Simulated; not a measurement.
# Energy of Ge along a strain of the cell

System: Ge (2 atoms in the cell).
Method: DFT PBEsol, scalar-relativistic, plane waves, PAW, no spin polarisation.

The 5 runs differ only in the geometry, by a strain of the cell at fixed fractional positions. Against run 3, the strain is εxx = η and εyy = η. The structure derives from an entry of the Crystallography Open Database.

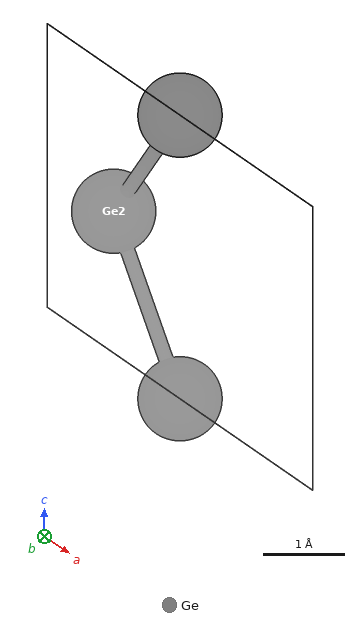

Figure 1. The structure of run 3 (ball-and-stick view of the reduced cell, along the b axis; atoms are numbered from 1 in the order of the input).

## Input of run 3
```yaml
crystal:
  lattice:
    - [0.0, 2.82877, 2.89948925]
    - [2.82877, 0.0, 2.89948925]
    - [2.82877, 2.82877, 0.0]
  atoms:
    - { symbol: Ge, position: [0.5, 0.5, 0.5] }
    - { symbol: Ge, position: [0.75, 0.75, 0.75] }
basis:
  ecutwfc: 420
kpoints:
  mp_grid: { grid: [14, 14, 14] }
hamiltonian:
  xc: pbesol
scf:
  occupations: { method: gaussian, width: 0.15 }
output:
  forces: true
  stress: true
  eigenvalues: true
```

Command:
```bash
dft run input.yaml --threads 1 --pin off --max-ram 2560MiB --backend cpu --events-out ev --progress --plain --runs-dir out
```

Run 4 differs from it as follows:
```diff
-    - [0.0, 2.82877, 2.89948925]
-    - [2.82877, 0.0, 2.89948925]
-    - [2.82877, 2.82877, 0.0]
+    - [0.0, 2.89948925, 2.89948925]
+    - [2.89948925, 0.0, 2.89948925]
+    - [2.89948925, 2.89948925, 0.0]
```

## Results, with one run withheld

```csv
run,strain parameter η (%),"free energy per atom, from the lowest run given (meV)",pressure (GPa)
1,−5.0000,57.42,7.18
2,−2.5000,12.04,2.61
3,0.0000,0.00,−0.96
4,2.5000,?,?
5,5.0000,53.20,−5.75
```

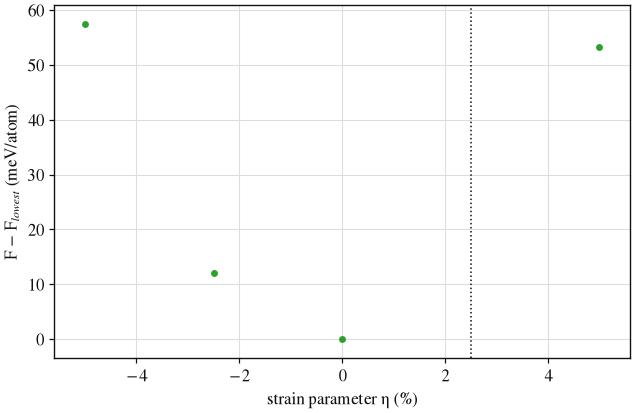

Figure 2. Free energy per atom of the runs given; the dotted line marks run 4.

Fit the runs given and predict run 4.

A quadratic polynomial in the coordinate, fitted to the 4 runs given, misses them by at most 1.65 meV per atom. With x = η + 0.6250, it reads F = −0.14793 − 3.1565 x + 2.2537 x² (meV per atom). At run 4 it gives 12.00 meV per atom, and the run itself gives 15.47. The fit has its minimum at η = 0.0753 %.

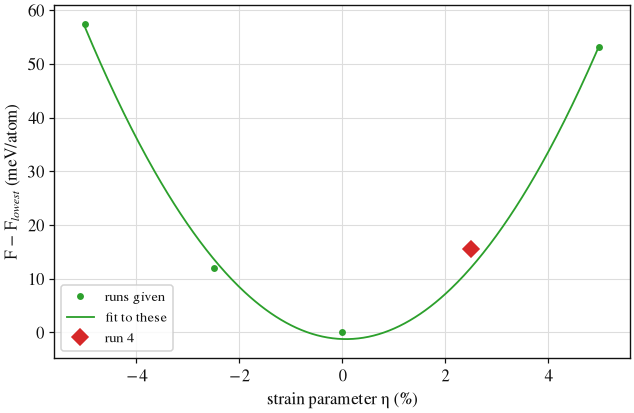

Figure 3. The fit and the withheld run.

## Output, shortened to warnings, some set-up lines, iterations and results (run 4)
```
Basis set: ecut = 420 eV, 941 PW (Γ), exchange–correlation on 60×60×60 points (8 copies of the dense FFT grid, shifted against one another)
Symmetry: 48 space group operations
k-points: 104 of 2744
Initial density: superposition of atomic densities (neutral atoms: chi_scale 0, normalization atom), corrected by the library's trained network
[...]
SCF iter   1: F=—  HF=-8506.958339 eV  |F-HF|=—  |Δ(HF+E_count)|=         —  Δρ=2.95e-3  dr2=5.80e-3  ethr=1.77e-3  ⟨swp⟩=5.2  Hψ=8532  notcnv=0
SCF iter   2: F=—  HF=-8506.956970 eV  |F-HF|=—  |Δ(HF+E_count)|=   1.37e-3  Δρ=2.07e-3  dr2=3.18e-3  ethr=2.07e-5  ⟨swp⟩=1.0  Hψ=2712  notcnv=0
SCF iter   3: F=—  HF=-8506.956910 eV  |F-HF|=—  |Δ(HF+E_count)|=   5.95e-5  Δρ=8.78e-4  dr2=3.02e-4  ethr=1.14e-5  ⟨swp⟩=2.3  Hψ=3079  notcnv=0
SCF iter   4: F=—  HF=-8506.956923 eV  |F-HF|=—  |Δ(HF+E_count)|=   1.29e-5  Δρ=3.71e-4  dr2=1.35e-4  ethr=1.08e-6  ⟨swp⟩=2.0  Hψ=3220  notcnv=0
SCF iter   5: F=—  HF=-8506.956902 eV  |F-HF|=—  |Δ(HF+E_count)|=   2.12e-5  Δρ=2.18e-4  dr2=1.74e-5  ethr=4.82e-7  ⟨swp⟩=2.0  Hψ=3331  notcnv=0
SCF iter   6: F=—  HF=-8506.956924 eV  |F-HF|=—  |Δ(HF+E_count)|=   2.20e-5  Δρ=5.97e-5  dr2=6.00e-7  ethr=6.20e-8  ⟨swp⟩=3.0  Hψ=3335  notcnv=0
SCF iter   7: F=—  HF=-8506.956924 eV  |F-HF|=—  |Δ(HF+E_count)|=   2.60e-7  Δρ=1.89e-5  dr2=6.58e-8  ethr=3.57e-10  ⟨swp⟩=5.2  Hψ=8429  notcnv=0
SCF iter   8: F=-8506.956924 eV  HF=-8506.956924 eV  |F-HF|=1.01e-8  |Δ(HF+E_count)|=   5.01e-8  Δρ=4.56e-6  dr2=4.02e-9  ethr=2.35e-10  ⟨swp⟩=3.4  Hψ=5275  notcnv=0
SCF 1 converged in 8 iterations: F = -8506.956924 eV  dr2 = 4.02e-9
SCF converged after 8 iterations
Free energy (F): -8506.956924 eV
Harris-Foulkes:  -8506.956924 eV  (|F-HF|=1.01e-8)
Internal energy: -8506.955598 eV  (E = F + TS)
E sigma→0 (E₀):  -8506.956261 eV
Entropy (-TS):   -0.001326 eV (-0.663 meV/atom)
Fermi energy:    7.454104 eV
--- Per-component energies (eV) ---
  E_band       = -325.632698
  E_kinetic    = 221.237860
  E_local      = -5049.392847  (includes V_loc(G=0)·N_el)
  E_nonlocal   = 839.216750
  E_hartree    = 2208.375621
  E_xc         = -149.017837
  E_vxc        = -128.238914  (∫ρ·V_xc dr)
  E_paw        = -3957.487138  (= ΣΔE_a)
  E_vpaw       = -625.212538  (= ΣTr[D̂ρ^β])
  E_aug_tail   = 0.000703  (compensation charges beyond the density's cutoff)
  E_ewald      = -2621.724583
  E_core_change = 1.835872  (= ΣΔE_core)
  E_smearing   = -0.001326  (= −TS)
  E_closure    = 0.000000  (closes the sum)
  Σ components = -8506.956924   (vs F -8506.956924, Δ=0.00e0)
--- Forces (eV/Å), atoms counted from 1 ---
  atom   1  Ge    -0.00000000    -0.00000000     0.00000000
  atom   2  Ge    -0.00000000     0.00000000     0.00000000
  max |Σ_I F_I| component: 1.39e-16 eV/Å
--- Stress (GPa, compression-positive) ---
       -3.691933       0.000000       0.000000
        0.000000      -3.691933      -0.000000
        0.000000       0.000000      -3.691933
  P = ⅓ Tr σ = -3.6919 GPa (-36.919 kbar)
```

Run times: 5 timed runs behind this (PBEsol single point; inputs of 2 atoms) took 5.5 to 22 s of wall time each (median 15 s), on one thread of Intel Xeon at 2.7 GHz. The hosts were shared, so the times are rough. The program was a development build.
